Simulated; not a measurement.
System: Rh, space group Fm-3m (No. 225).

The given structure:
```yaml
crystal:
  lattice:
    - [1.91497, 1.91497, 0.00000]
    - [-1.91497, 1.91497, 0.00000]
    - [0.00000, 0.00000, 3.82994]
  atoms:
    - { symbol: Rh, position: [0.00000, 0.00000, 0.00000] }
    - { symbol: Rh, position: [0.50000, 0.50000, 0.50000] }
```

Input of one of the runs behind the figure:
```
crystal:
  lattice:
    - [1.9149689483, 1.9149689483, 0.0]
    - [-1.9149689483, 1.9149689483, 0.0]
    - [0.0, 0.0, 3.8299378966]
  atoms:
    - { symbol: Rh, position: [0.0, 0.0, 0.0] }
    - { symbol: Rh, position: [0.5, 0.5, 0.5] }
basis:
  ecutwfc: 420
kpoints:
  mp_grid: { grid: [20, 20, 14] }
hamiltonian:
  xc: pbe
scf:
  occupations: { method: gaussian, width: 0.1 }
output:
  forces: true
  stress: true
  eigenvalues: true
```

Launched with:
```bash
dft run input.yaml --threads 1 --pin off --max-ram 2560MiB --backend cpu --events-out ev --progress --plain --runs-dir out
```

Method: energy, stress and cell of a relaxed crystal along a series of strains, atoms and what the cell freedom names relaxed within the symmetry; stress is positive in compression; plane waves with PAW datasets, Γ-centred k mesh; energies extrapolated to zero smearing. Level: PBE, no spin polarisation.

- wave cutoff: 420 eV
- k mesh: 20×20×14
- occupations: Gaussian
- smearing width: 0.1 eV
- strain kind: isotropic
- cell freedom: cell held, all vectors scaled

What does the calculation give for the energy change and stress zz against strain? The strain takes the values −3, −2, −1, 0, 1, 2, 3 %.

The energy rises on both sides of the starting structure, which is therefore the lowest of these points. The energy change is 103 meV/atom at strain −3 % and 81 meV/atom at 3 %; the lowest computed point is at strain 0 % (0 meV/atom). The stress zz falls from 29.93 GPa at strain −3 % to −17.96 GPa at 3 %, and changes sign near 0 %. The solid is metallic at every point.

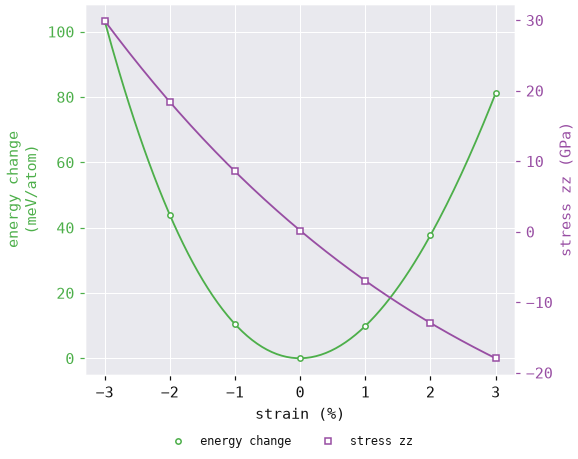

Limits of the calculation: given cell holds a small stress on this mesh.

Cost: 7 timed runs behind this (PBE single point; inputs of 2 atoms) took 14 to 20 s of wall time each (median 14 s), on one thread of Arm Neoverse V1. The hosts were shared, so the times are rough. The program was a development build.
